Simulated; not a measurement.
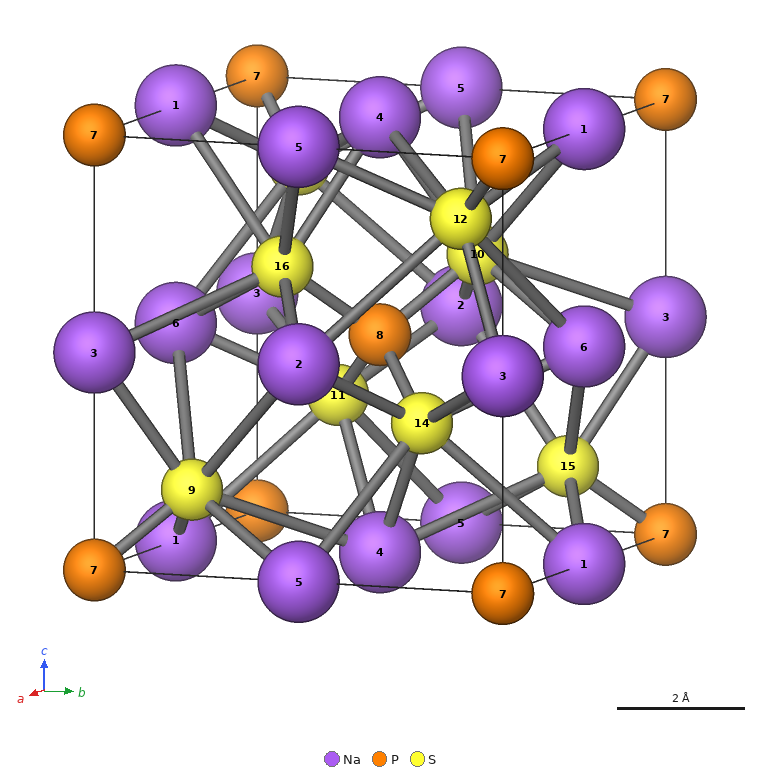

**Figure 1.** The input geometry (ball-and-stick view of the cell of the calculation, seen slightly off an axis; atoms are numbered from 1 in the order of the input).

Run report: Na3PS4, molecular dynamics (part 1 of 2)

Na3PS4 (I-43m, 16 atoms in the cell), computed with DFT PBEsol, scalar-relativistic, plane waves, PAW, no spin polarisation.

The structure derives from a Materials Project entry. Some settings of this run were made unusual or wrong on purpose. Figures and captions count atoms from 1; the log counts them from 0 in places.

What the program printed:
```
Warning: md: disabling space-group detection — thermal motion breaks the input geometry's symmetry, so no spatial operation reduces the k-mesh or symmetrises the density; time reversal is kept, so that k and −k are solved as one point where they differ and the mesh holds both, and exact exchange and, on two spinor components, a DFT+U term hold to it where the run has them: on two components no moment then forms, and a state that bears one, which a typed moment (crystal.atoms[].spin; refused beside efield: under a hybrid functional) reaches, can lie lower, under hf by electronvolts; crystal.symmetry.detect: false (a key that needs symmetry detection or time reversal refuses this as the deck is read) with time_reversal: false beside it drops time reversal too
Warning: output.stress: scf.convergence.dr2_threshold = 1e-7 eV (the SCF's general default) is looser than the 1.6e-9 eV advised for a printed stress (1e-10 eV for each atom of the cell: 16). What an SCF threshold leaves in a stress goes as its square root, and in the free energy as the threshold itself, and one threshold admits the most on a small cell: of the crystals measured, under no hybrid functional and no lock of the moments, on runs that ended without the residual-converged pass, on stresses that held no estimate of that error, the worst erred by over 100 MPa in a component at 1e-7 eV an atom and by under 5 at 1e-10. Set scf.convergence.dr2_threshold to 1.6e-9 eV or tighter. The threshold is an SCF's pass mark: one that does not reach it within its budget of iterations ends unconverged, or closes short of it on a stop that the run arms, and scf.convergence.dr2_threshold's page says what that costs each kind of run
Engine: dft, x86_64-unknown-linux-gnu
Pseudopotentials: kind: paw
Pseudopotential: Na, paw, valence charge 9, recommended cutoff 420 eV (normal), Na.paw
Pseudopotential: P, paw, valence charge 5, recommended cutoff 420 eV (normal), P.paw
Pseudopotential: S, paw, valence charge 6, recommended cutoff 420 eV (normal), S.paw
Functional definition: PBEsol
  exchange = pbesol_x
  correlation = pbesol_c
Crystal: 16 atoms, lattice volume = 335.220 Å³
Basis set: ecut = 420 eV, 6619 PW (Γ), exchange–correlation on 96×96×96 points (8 copies of the dense FFT grid, shifted against one another)
Bands: 72, of which v1, the nominal top of the filled ones, is band 56 counted from 1 (55 counted from 0)
Symmetry: 1 space group operations
k-points: 4 of 8 (time reversal used)
Non-local potential: Na, projectors of the file, l = 0: 3, l = 1: 2, l = 2: 1
Non-local potential: P, projectors of the file, l = 0: 2, l = 1: 2, l = 2: 2
Non-local potential: S, projectors of the file, l = 0: 2, l = 1: 2, l = 2: 2
PAW form: soft (Blöchl's): semilocal exchange-correlation on the pseudo side does not see the compensation charge
PAW frozen core: Na, regenerated for the run's functional, and the local potential with it (the file was generated under x = pbe(κ = 0.804, μ = 0.2195149727645171), c = pbe(β = 0.06672455060314922))
PAW frozen core: P, regenerated for the run's functional, and the local potential with it (the file was generated under x = pbe(κ = 0.804, μ = 0.2195149727645171), c = pbe(β = 0.06672455060314922))
PAW frozen core: S, regenerated for the run's functional, and the local potential with it (the file was generated under x = pbe(κ = 0.804, μ = 0.2195149727645171), c = pbe(β = 0.06672455060314922))
PAW one-centre angular grid: Na, 110 points (default); XC on 64 Gauss nodes
PAW one-centre angular grid: P, 110 points (default); XC on 64 Gauss nodes
PAW one-centre angular grid: S, 110 points (default); XC on 64 Gauss nodes
Initial density: superposition of atomic densities (neutral atoms: chi_scale 0, normalization atom), corrected by the library's trained network
Initial wavefunctions: pseudopotential atomic-orbital guess
Functional: x = pbesol(κ = 0.804, μ = 0.12345679012345678), c = pbesol(β = 0.046)
SCF iter   1: F=—  HF=-17428.827808 eV  |F-HF|=—  |Δ(HF+E_count)|=         —  Δρ=3.28e-3  dr2=4.31e-2  ethr=1.77e-3  ⟨swp⟩=8.0  Hψ=1272  notcnv=0  defer=8
preconditioner: auto → Resta (q_TF=auto, 2.273 Å⁻¹)  ε∞=3.6  [insulator: Δε(μ)=3.010 eV  Ē_g=10.134 eV  σ=0.020 eV  W_gap=1.00  n_scr=80 (ndim 8)  ℏωp=16.2 eV  f_vac=0.002  D(μ)=0.00/eV (n_scr^D=0)  ε∞_Penn≈3.6]
SCF iter   2: F=—  HF=-17428.809006 eV  |F-HF|=—  |Δ(HF+E_count)|=   1.88e-2  Δρ=1.43e-3  dr2=8.21e-3  ethr=3.85e-5  ⟨swp⟩=3.0  Hψ=684  notcnv=0  defer=32
SCF iter   3: F=—  HF=-17428.808256 eV  |F-HF|=—  |Δ(HF+E_count)|=   7.50e-4  Δρ=3.22e-4  dr2=4.88e-4  ethr=7.33e-6  ⟨swp⟩=3.0  Hψ=456  notcnv=0  defer=32
SCF iter   4: F=—  HF=-17428.808348 eV  |F-HF|=—  |Δ(HF+E_count)|=   9.18e-5  Δρ=1.30e-4  dr2=1.03e-4  ethr=4.36e-7  ⟨swp⟩=2.0  Hψ=352  notcnv=0  defer=32
SCF iter   5: F=—  HF=-17428.808339 eV  |F-HF|=—  |Δ(HF+E_count)|=   8.66e-6  Δρ=3.73e-5  dr2=3.67e-6  ethr=9.23e-8  ⟨swp⟩=2.0  Hψ=352  notcnv=0  defer=32
SCF iter   6: F=—  HF=-17428.808221 eV  |F-HF|=—  |Δ(HF+E_count)|=   1.18e-4  Δρ=9.56e-6  dr2=2.33e-7  ethr=3.27e-9  ⟨swp⟩=3.2  Hψ=633  notcnv=0  defer=32
SCF iter   7: F=-17428.808221 eV  HF=-17428.808221 eV  |F-HF|=1.02e-8  |Δ(HF+E_count)|=   3.67e-8  Δρ=2.61e-6  dr2=1.57e-8  ethr=8.93e-11  ⟨swp⟩=5.0  Hψ=927  notcnv=0
SCF 1 converged in 7 iterations: F = -17428.808221 eV  dr2 = 1.57e-8
  greatest PAW one-centre occupation: 0.999 electrons in one spin orbital (limit 2), on the Na atom at site 1 (counted from 0), in its partial waves of l = 0
md step     0: t =     0.00 fs  T =   200.0 K  F+E_penalty+E_count = -17428.80822140 eV  E_kin = 0.387780 eV  conserved = -17428.42044140 eV  P_inst = 0.3947 GPa  (7 SCF iters)
Initial density: handed on by an earlier stage of this run
Initial wavefunctions: those handed on with the density
iter 1 solved again at ethr=1.17e-4 eV; its pass at ethr=3.10e-3 eV (dr2=1.31e-1 eV) is discarded
SCF iter   1: F=—  HF=-17428.677490 eV  |F-HF|=—  |Δ(HF+E_count)|=         —  Δρ=5.62e-3  dr2=1.38e-1  ethr=1.17e-4  ⟨swp⟩=3.0  Hψ=1535  notcnv=0
preconditioner: auto → Resta (q_TF=auto, 2.273 Å⁻¹)  ε∞=3.5  [insulator: Δε(μ)=2.943 eV  Ē_g=10.164 eV  σ=0.020 eV  W_gap=1.00  n_scr=80 (ndim 8)  ℏωp=16.2 eV  f_vac=0.001  D(μ)=0.00/eV (n_scr^D=0)  ε∞_Penn≈3.5]
SCF iter   2: F=—  HF=-17428.639834 eV  |F-HF|=—  |Δ(HF+E_count)|=   3.77e-2  Δρ=2.88e-3  dr2=3.08e-2  ethr=1.17e-4  ⟨swp⟩=3.5  Hψ=400  notcnv=0
SCF iter   3: F=—  HF=-17428.628964 eV  |F-HF|=—  |Δ(HF+E_count)|=   1.09e-2  Δρ=4.66e-4  dr2=1.59e-3  ethr=2.75e-5  ⟨swp⟩=4.0  Hψ=545  notcnv=0
SCF iter   4: F=—  HF=-17428.628598 eV  |F-HF|=—  |Δ(HF+E_count)|=   3.67e-4  Δρ=1.79e-4  dr2=1.45e-4  ethr=1.42e-6  ⟨swp⟩=2.0  Hψ=456  notcnv=0
SCF iter   5: F=—  HF=-17428.628609 eV  |F-HF|=—  |Δ(HF+E_count)|=   1.11e-5  Δρ=5.32e-5  dr2=1.34e-5  ethr=1.29e-7  ⟨swp⟩=2.0  Hψ=437  notcnv=0
SCF iter   6: F=—  HF=-17428.628599 eV  |F-HF|=—  |Δ(HF+E_count)|=   9.80e-6  Δρ=1.33e-5  dr2=1.13e-6  ethr=1.20e-8  ⟨swp⟩=3.8  Hψ=577  notcnv=0
SCF iter   7: F=—  HF=-17428.628599 eV  |F-HF|=—  |Δ(HF+E_count)|=   1.40e-7  Δρ=4.86e-6  dr2=1.57e-7  ethr=1.01e-9  ⟨swp⟩=2.0  Hψ=388  notcnv=0
SCF iter   8: F=-17428.628599 eV  HF=-17428.628599 eV  |F-HF|=7.28e-11  |Δ(HF+E_count)|=   2.76e-8  Δρ=1.29e-6  dr2=9.46e-9  ethr=8.93e-11  ⟨swp⟩=5.0  Hψ=925  notcnv=0
SCF 2 converged in 8 iterations: F = -17428.628599 eV  dr2 = 9.46e-9
  greatest PAW one-centre occupation: 0.999 electrons in one spin orbital (limit 2), on the Na atom at site 5 (counted from 0), in its partial waves of l = 0
md step     1: t =    12.00 fs  T =   133.6 K  F+E_penalty+E_count = -17428.62859903 eV  E_kin = 0.258969 eV  conserved = -17428.36962994 eV  P_inst = 0.6118 GPa  (8 SCF iters)
[... from here on the SCF iterations and repeated set-up lines of each step are left out, up to the last step ...]
SCF 3 converged in 7 iterations: F = -17428.587830 eV  dr2 = 5.29e-8
md step     2: t =    24.00 fs  T =   102.2 K  F+E_penalty+E_count = -17428.58783042 eV  E_kin = 0.198193 eV  conserved = -17428.38963735 eV  P_inst = 0.0914 GPa  (7 SCF iters)
SCF 4 converged in 7 iterations: F = -17428.537458 eV  dr2 = 9.55e-8
md step     3: t =    36.00 fs  T =    76.3 K  F+E_penalty+E_count = -17428.53745814 eV  E_kin = 0.147991 eV  conserved = -17428.38946706 eV  P_inst = -0.5023 GPa  (7 SCF iters)
SCF 5 converged in 7 iterations: F = -17428.485691 eV  dr2 = 3.45e-8
md step     4: t =    48.00 fs  T =    63.8 K  F+E_penalty+E_count = -17428.48569057 eV  E_kin = 0.123696 eV  conserved = -17428.36199502 eV  P_inst = -0.4443 GPa  (7 SCF iters)
SCF 6 converged in 8 iterations: F = -17428.675192 eV  dr2 = 8.69e-9
md step     5: t =    60.00 fs  T =   135.5 K  F+E_penalty+E_count = -17428.67519250 eV  E_kin = 0.262749 eV  conserved = -17428.41244331 eV  P_inst = -0.1502 GPa  (8 SCF iters)
SCF 7 converged in 7 iterations: F = -17428.595067 eV  dr2 = 3.76e-8
md step     6: t =    72.00 fs  T =   111.6 K  F+E_penalty+E_count = -17428.59506658 eV  E_kin = 0.216397 eV  conserved = -17428.37866920 eV  P_inst = 0.4902 GPa  (7 SCF iters)
SCF 8 converged in 7 iterations: F = -17428.580210 eV  dr2 = 3.44e-8
md step     7: t =    84.00 fs  T =   103.7 K  F+E_penalty+E_count = -17428.58021005 eV  E_kin = 0.201124 eV  conserved = -17428.37908581 eV  P_inst = 0.7443 GPa  (7 SCF iters)
SCF 9 converged in 7 iterations: F = -17428.641562 eV  dr2 = 3.54e-8
md step     8: t =    96.00 fs  T =   124.9 K  F+E_penalty+E_count = -17428.64156249 eV  E_kin = 0.242095 eV  conserved = -17428.39946769 eV  P_inst = 0.4674 GPa  (7 SCF iters)
SCF 10 converged in 7 iterations: F = -17428.609578 eV  dr2 = 2.20e-8
md step     9: t =   108.00 fs  T =   122.3 K  F+E_penalty+E_count = -17428.60957818 eV  E_kin = 0.237170 eV  conserved = -17428.37240776 eV  P_inst = -0.0671 GPa  (7 SCF iters)
SCF 11 converged in 7 iterations: F = -17428.679828 eV  dr2 = 8.86e-8
md step    10: t =   120.00 fs  T =   147.0 K  F+E_penalty+E_count = -17428.67982833 eV  E_kin = 0.284982 eV  conserved = -17428.39484590 eV  P_inst = -0.7008 GPa  (7 SCF iters)
SCF 12 converged in 7 iterations: F = -17428.598343 eV  dr2 = 5.12e-8
md step    11: t =   132.00 fs  T =   112.5 K  F+E_penalty+E_count = -17428.59834282 eV  E_kin = 0.218188 eV  conserved = -17428.38015472 eV  P_inst = -0.5289 GPa  (7 SCF iters)
SCF 13 converged in 7 iterations: F = -17428.556668 eV  dr2 = 3.41e-8
md step    12: t =   144.00 fs  T =    95.0 K  F+E_penalty+E_count = -17428.55666832 eV  E_kin = 0.184101 eV  conserved = -17428.37256717 eV  P_inst = 0.0801 GPa  (7 SCF iters)
SCF 14 converged in 7 iterations: F = -17428.630675 eV  dr2 = 2.25e-8
md step    13: t =   156.00 fs  T =   121.6 K  F+E_penalty+E_count = -17428.63067546 eV  E_kin = 0.235743 eV  conserved = -17428.39493290 eV  P_inst = 0.5793 GPa  (7 SCF iters)
SCF 15 converged in 7 iterations: F = -17428.629912 eV  dr2 = 3.68e-8
md step    14: t =   168.00 fs  T =   135.7 K  F+E_penalty+E_count = -17428.62991156 eV  E_kin = 0.263192 eV  conserved = -17428.36671976 eV  P_inst = 0.9183 GPa  (7 SCF iters)
SCF 16 converged in 8 iterations: F = -17428.740163 eV  dr2 = 7.43e-9
md step    15: t =   180.00 fs  T =   180.3 K  F+E_penalty+E_count = -17428.74016293 eV  E_kin = 0.349657 eV  conserved = -17428.39050635 eV  P_inst = 0.4688 GPa  (8 SCF iters)
SCF 17 converged in 7 iterations: F = -17428.687076 eV  dr2 = 8.09e-8
md step    16: t =   192.00 fs  T =   156.5 K  F+E_penalty+E_count = -17428.68707551 eV  E_kin = 0.303348 eV  conserved = -17428.38372791 eV  P_inst = -0.2130 GPa  (7 SCF iters)
SCF 18 converged in 7 iterations: F = -17428.578434 eV  dr2 = 2.90e-8
md step    17: t =   204.00 fs  T =   110.2 K  F+E_penalty+E_count = -17428.57843393 eV  E_kin = 0.213711 eV  conserved = -17428.36472286 eV  P_inst = -0.5433 GPa  (7 SCF iters)
SCF 19 converged in 7 iterations: F = -17428.639273 eV  dr2 = 5.36e-8
md step    18: t =   216.00 fs  T =   130.3 K  F+E_penalty+E_count = -17428.63927342 eV  E_kin = 0.252589 eV  conserved = -17428.38668398 eV  P_inst = -0.4313 GPa  (7 SCF iters)
SCF 20 converged in 7 iterations: F = -17428.633046 eV  dr2 = 2.87e-8
md step    19: t =   228.00 fs  T =   133.1 K  F+E_penalty+E_count = -17428.63304600 eV  E_kin = 0.258019 eV  conserved = -17428.37502652 eV  P_inst = 0.3531 GPa  (7 SCF iters)
SCF 21 converged in 7 iterations: F = -17428.663921 eV  dr2 = 7.74e-8
md step    20: t =   240.00 fs  T =   145.3 K  F+E_penalty+E_count = -17428.66392072 eV  E_kin = 0.281634 eV  conserved = -17428.38228717 eV  P_inst = 1.0591 GPa  (7 SCF iters)
SCF 22 converged in 7 iterations: F = -17428.631896 eV  dr2 = 8.34e-8
md step    21: t =   252.00 fs  T =   127.1 K  F+E_penalty+E_count = -17428.63189643 eV  E_kin = 0.246398 eV  conserved = -17428.38549793 eV  P_inst = 1.2228 GPa  (7 SCF iters)
SCF 23 converged in 7 iterations: F = -17428.520192 eV  dr2 = 2.77e-8
md step    22: t =   264.00 fs  T =    78.5 K  F+E_penalty+E_count = -17428.52019208 eV  E_kin = 0.152170 eV  conserved = -17428.36802206 eV  P_inst = 0.7506 GPa  (7 SCF iters)
SCF 24 converged in 7 iterations: F = -17428.551480 eV  dr2 = 6.56e-8
md step    23: t =   276.00 fs  T =    86.2 K  F+E_penalty+E_count = -17428.55147990 eV  E_kin = 0.167157 eV  conserved = -17428.38432253 eV  P_inst = 0.0083 GPa  (7 SCF iters)
SCF 25 converged in 7 iterations: F = -17428.529702 eV  dr2 = 3.44e-8
md step    24: t =   288.00 fs  T =    81.3 K  F+E_penalty+E_count = -17428.52970211 eV  E_kin = 0.157676 eV  conserved = -17428.37202628 eV  P_inst = -0.0471 GPa  (7 SCF iters)
SCF 26 converged in 7 iterations: F = -17428.623850 eV  dr2 = 2.67e-8
md step    25: t =   300.00 fs  T =   124.3 K  F+E_penalty+E_count = -17428.62385028 eV  E_kin = 0.240910 eV  conserved = -17428.38294053 eV  P_inst = 0.2448 GPa  (7 SCF iters)
SCF 27 converged in 7 iterations: F = -17428.660405 eV  dr2 = 4.48e-8
md step    26: t =   312.00 fs  T =   137.2 K  F+E_penalty+E_count = -17428.66040487 eV  E_kin = 0.266066 eV  conserved = -17428.39433935 eV  P_inst = 0.7907 GPa  (7 SCF iters)
SCF 28 converged in 7 iterations: F = -17428.507947 eV  dr2 = 2.50e-8
md step    27: t =   324.00 fs  T =    78.4 K  F+E_penalty+E_count = -17428.50794733 eV  E_kin = 0.152011 eV  conserved = -17428.35593632 eV  P_inst = 1.3523 GPa  (7 SCF iters)
SCF 29 converged in 7 iterations: F = -17428.596475 eV  dr2 = 5.71e-8
md step    28: t =   336.00 fs  T =   105.9 K  F+E_penalty+E_count = -17428.59647464 eV  E_kin = 0.205361 eV  conserved = -17428.39111344 eV  P_inst = 0.9613 GPa  (7 SCF iters)
SCF 30 converged in 7 iterations: F = -17428.552018 eV  dr2 = 5.00e-8
md step    29: t =   348.00 fs  T =    93.4 K  F+E_penalty+E_count = -17428.55201840 eV  E_kin = 0.181013 eV  conserved = -17428.37100533 eV  P_inst = 0.3657 GPa  (7 SCF iters)
iter 1 solved again at ethr=4.31e-5 eV; its pass at ethr=3.10e-3 eV (dr2=4.83e-2 eV) is discarded
SCF iter   1: F=—  HF=-17428.633084 eV  |F-HF|=—  |Δ(HF+E_count)|=         —  Δρ=3.97e-3  dr2=5.12e-2  ethr=4.31e-5  ⟨swp⟩=4.8  Hψ=1579  notcnv=0
preconditioner: auto → Resta (q_TF=auto, 2.273 Å⁻¹)  ε∞=3.6  [insulator: Δε(μ)=2.748 eV  Ē_g=10.077 eV  σ=0.020 eV  W_gap=1.00  n_scr=80 (ndim 8)  ℏωp=16.2 eV  f_vac=0.008  D(μ)=0.00/eV (n_scr^D=0)  ε∞_Penn≈3.6]
SCF iter   2: F=—  HF=-17428.618742 eV  |F-HF|=—  |Δ(HF+E_count)|=   1.43e-2  Δρ=2.05e-3  dr2=1.22e-2  ethr=4.31e-5  ⟨swp⟩=3.2  Hψ=421  notcnv=0
SCF iter   3: F=—  HF=-17428.614124 eV  |F-HF|=—  |Δ(HF+E_count)|=   4.62e-3  Δρ=2.95e-4  dr2=5.53e-4  ethr=1.09e-5  ⟨swp⟩=2.2  Hψ=541  notcnv=0
SCF iter   4: F=—  HF=-17428.613996 eV  |F-HF|=—  |Δ(HF+E_count)|=   1.28e-4  Δρ=1.03e-4  dr2=5.12e-5  ethr=4.94e-7  ⟨swp⟩=3.0  Hψ=576  notcnv=0
SCF iter   5: F=—  HF=-17428.613907 eV  |F-HF|=—  |Δ(HF+E_count)|=   8.98e-5  Δρ=3.15e-5  dr2=5.19e-6  ethr=4.57e-8  ⟨swp⟩=2.0  Hψ=367  notcnv=0
SCF iter   6: F=—  HF=-17428.613908 eV  |F-HF|=—  |Δ(HF+E_count)|=   1.65e-6  Δρ=9.43e-6  dr2=5.78e-7  ethr=4.63e-9  ⟨swp⟩=2.0  Hψ=394  notcnv=0
SCF iter   7: F=-17428.613908 eV  HF=-17428.613908 eV  |F-HF|=1.01e-8  |Δ(HF+E_count)|=   3.80e-8  Δρ=3.25e-6  dr2=6.04e-8  ethr=8.93e-11  ⟨swp⟩=5.0  Hψ=964  notcnv=0
SCF 31 converged in 7 iterations: F = -17428.613908 eV  dr2 = 6.04e-8
md step    30: t =   360.00 fs  T =   116.8 K  F+E_penalty+E_count = -17428.61390825 eV  E_kin = 0.226517 eV  conserved = -17428.38739086 eV  P_inst = -0.2438 GPa  (7 SCF iters)
```

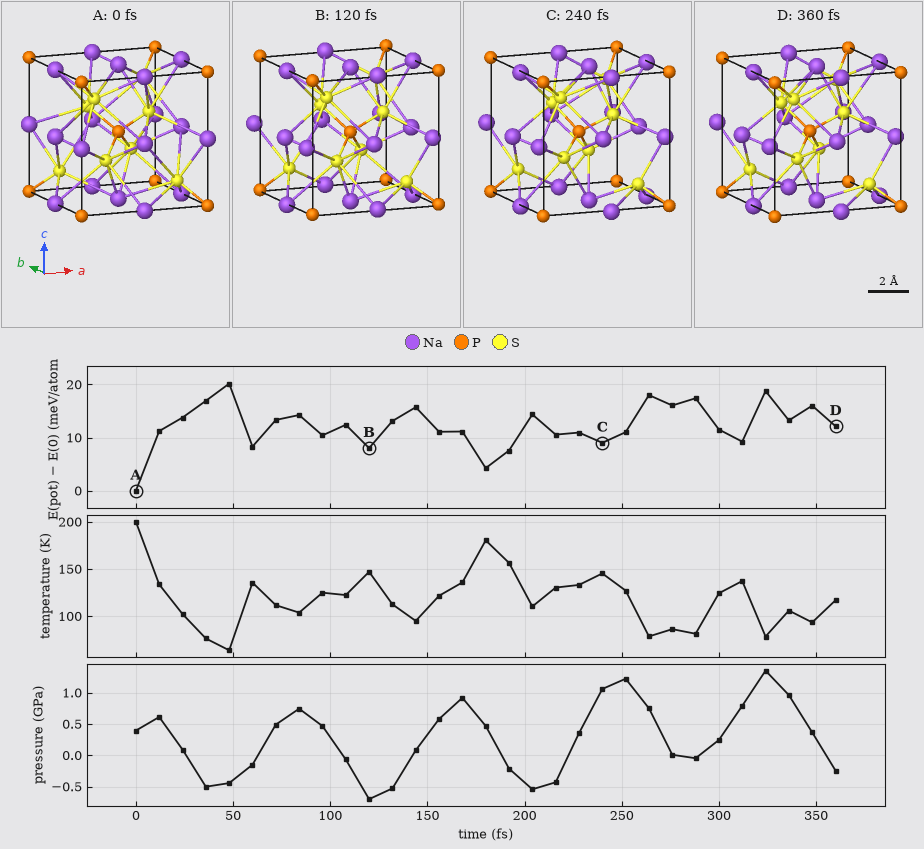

**Figure 2.** Frames of the molecular dynamics (ball-and-stick, simulation cell, seen slightly off an axis) above the curves, on which the letters mark them. The trajectory kept here has 31 frames over 360 fs. The temperature starts at 200 K, ranges from 64 to 200 K and averages 118 K over the second half. The potential energy ends 12.1 meV/atom above its first value. The conserved quantity stays within 4 meV/atom. With the common drift removed, the root-mean-square displacement is 0.37 Å, and Na4 has moved furthest (0.72 Å).

```
SCF converged after 7 iterations
Free energy (F): -17428.613908 eV
Harris-Foulkes:  -17428.613908 eV  (|F-HF|=1.01e-8)
Internal energy: -17428.613908 eV  (E = F + TS)
E sigma→0 (E₀):  -17428.613908 eV
Fermi energy:    5.243052 eV
--- Per-component energies (eV) ---
  E_band       = -1305.385831
  E_kinetic    = 1730.519908
  E_local      = -9039.437436  (includes V_loc(G=0)·N_el)
  E_nonlocal   = 989.415615
  E_hartree    = 3213.889927
  E_xc         = -1126.767617
  E_vxc        = -1125.250348  (∫ρ·V_xc dr)
  E_paw        = -7301.707191  (= ΣΔE_a)
  E_vpaw       = -288.412574  (= ΣTr[D̂ρ^β])
  E_aug_tail   = -0.000138  (compensation charges beyond the density's cutoff)
  E_ewald      = -5895.442927
  E_core_change = 0.915949  (= ΣΔE_core)
  E_smearing   = -0.000000  (= −TS)
  E_closure    = 0.000000  (closes the sum)
  Σ components = -17428.613908   (vs F -17428.613908, Δ=0.00e0)
--- Forces (eV/Å), atoms counted from 1 ---
  atom   1  Na     0.04055674    -0.22476730     0.04634053
  atom   2  Na    -0.01745579    -0.06474150    -0.04718541
  atom   3  Na    -0.07503871    -0.10657099    -0.05143101
  atom   4  Na     0.13871186     0.28621554    -0.11855382
  atom   5  Na    -0.12863114     0.11447141    -0.05870316
  atom   6  Na    -0.08887057     0.21866268     0.17308609
  atom   7  P      0.74741675    -0.81875390    -0.93121875
  atom   8  P      0.15507574    -0.26120524     0.33088469
  atom   9  S     -0.40580732     0.67321744     0.45287073
  atom  10  S      0.39960742    -0.15115675    -0.27260937
  atom  11  S      0.11830600     0.33085547     0.07905131
  atom  12  S      0.31861952     0.07139381     0.33046399
  atom  13  S     -0.65272206     0.02085936     0.64055633
  atom  14  S     -0.16167365    -0.60604899    -0.00549961
  atom  15  S     -0.10955644     0.18661368    -0.16202063
  atom  16  S     -0.27855843     0.33093828    -0.40605126
  max |Σ_I F_I| component: 2.01e-5 eV/Å
--- Stress (GPa, compression-positive) ---
       -0.713886      -0.732633      -0.096805
       -0.732633       0.365899       0.476126
       -0.096805       0.476126      -0.614399
  P = ⅓ Tr σ = -0.3208 GPa (-3.208 kbar)
--- MD trajectory: 30 steps, t = 0.0 → 360.0 fs ---
  final state: T = 116.8 K   F+E_penalty+E_count = -17428.61390825 eV   E_kin = 0.226517 eV
  conserved energy: peak-to-peak 6.451e-2 eV (4.032e-3 eV/atom) over 360.0 fs
```

Time and hardware: the PBEsol dynamics run behind this (16 atoms in its input) took 53 s of wall time on 4 threads (processor not recorded). The command was `dft run input.yaml --threads 4 --pin off --max-ram 5120MiB --backend cpu --events-out ev --progress --plain --runs-dir out`. The program was a development build.
